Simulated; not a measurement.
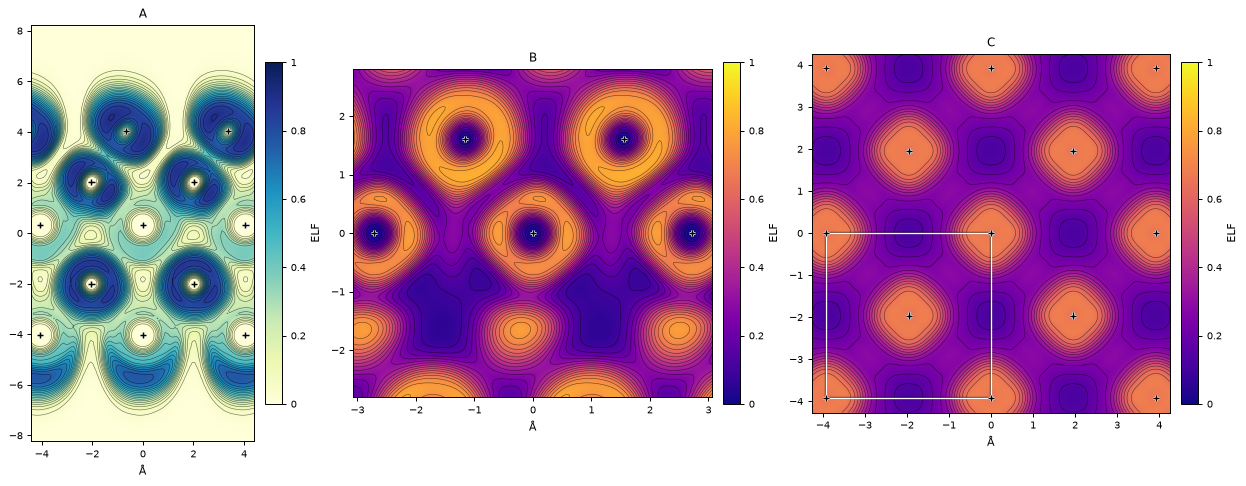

The electron localisation function of 3 systems, each on a plane through atoms (crosses mark nuclei in the plane).

Level of theory: DFT PBEsol, scalar-relativistic, plane waves, PAW.

System 1: Pt, the (001) plane of the conventional cell. Space group Fm-3m.

System 2: TaN, the (011̄) plane of the conventional cell. Space group P1; changed on purpose from its base cell (all atoms moved at random, sigma 0.02 A a component, cell strained at random, sigma 0.03); not relaxed (largest force 1.5 eV/Å); computed pressure about 41 GPa in this cell.

```xyz
2
Lattice="0.0725 -0.1663 2.7112 -1.4708 -2.4652 0.1098 1.4931 -2.4780 0.1836" Properties=species:S:1:pos:R:3 pbc="T T T"
Ta    0.0376   -3.3899    1.5505
N    -1.4573   -2.4539    0.1104
```

System 3: Sn$_{4}$S$_{4}$Cl (slab), the (010) plane of the calculation cell, a cut from vacuum to vacuum. Relaxed with some atoms or directions held in place (force components of up to 1.3 eV/Å remain); the program warned that a starting moment wasn't kept; spin-polarised, but the moments vanished.

```yaml
crystal:
  lattice:
    - [4.05837, 0.00000, 0.00000]
    - [0.00000, 5.73941, 0.00000]
    - [0.00000, 0.00000, 25.08756]
  atoms:
    - { symbol: Sn, position: [0.50000, 0.00000, 0.33881] }
    - { symbol: S, position: [0.50000, 0.50000, 0.33881] }
    - { symbol: Sn, position: [0.00000, 0.50000, 0.41970] }
    - { symbol: S, position: [0.00000, 0.00000, 0.41970] }
    - { symbol: Sn, position: [0.50000, 0.00000, 0.51200] }
    - { symbol: S, position: [0.50000, 0.50000, 0.51904] }
    - { symbol: Sn, position: [0.00000, 0.50000, 0.58767] }
    - { symbol: S, position: [0.00000, 0.00000, 0.58030] }
    - { symbol: Cl, position: [0.33333, 0.00000, 0.66042] }
```

### Which map belongs to which system?

Panel A is system 3, Sn$_{4}$S$_{4}$Cl: the plane holds Sn, S and Cl. S–Cl (2.42 Å): the ELF peaks at about 0.80 in the valence shell of Cl, 0.7 Å from its nucleus, and drops to about 0.45 between the two atoms. Panel B is system 2, TaN: the plane holds Ta and N. Ta–N (1.99 Å): the ELF peaks at about 0.80 in the valence shell of N, 0.6 Å from its nucleus, and drops to about 0.25 between the two atoms (no localised pair shows between them). Panel C is system 1, Pt: the plane holds Pt. Pt–Pt (2.77 Å): the ELF is about 0.30 at the midpoint: no shared electron pair shows on this line.

Wall times: PBEsol cell relaxation, 9.9 s on one thread of Arm Neoverse V1; PBEsol single point (2 atoms), 22 s on 2 threads of Intel Xeon Platinum 8259CL (Skylake/Cascade Lake); PBEsol relaxation (9 atoms), 4.4 min on 4 threads of Intel Xeon Platinum 8259CL (Skylake/Cascade Lake). Launch command of the longest: `dft run input.yaml --threads 4 --pin off --max-ram 10240MiB --backend cpu --events-out ev --progress --plain --runs-dir out`. This isn't a like-for-like benchmark. The hosts were shared, so the times are rough. The program was a development build.
